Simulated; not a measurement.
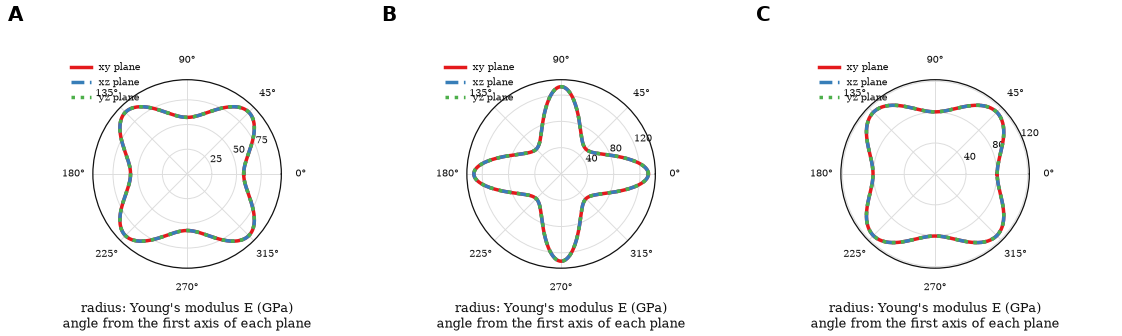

Each panel shows the Young's modulus as a function of direction in the xy, xz and yz planes for one of these solids: GaAs, F-43m (No. 216), 22.6 Å³/atom; InP, F-43m (No. 216), 25.2 Å³/atom; SnTe, Fm-3m (No. 225), 31.3 Å³/atom.

Computed with an electronic-structure code: all-electron LAPW DFT, no spin polarisation; elastic constants in Voigt order on the axes of the given cell. Level: PBEsol.

**Match the panels to the solids.**

A is InP (E along x, y, z: 57.3, 57.3, 57.3 GPa); B is SnTe (E along x, y, z: 133, 133, 133 GPa); C is GaAs (E along x, y, z: 80.4, 80.4, 80.4 GPa).

Cost: 3 timed runs behind this (PBEsol elastic-constant) took 30 s to 3.4 min of wall time each, on one thread of Arm Neoverse V1 or Intel Xeon at 2.5 GHz (Skylake/Cascade Lake). Shared hosts; development build.
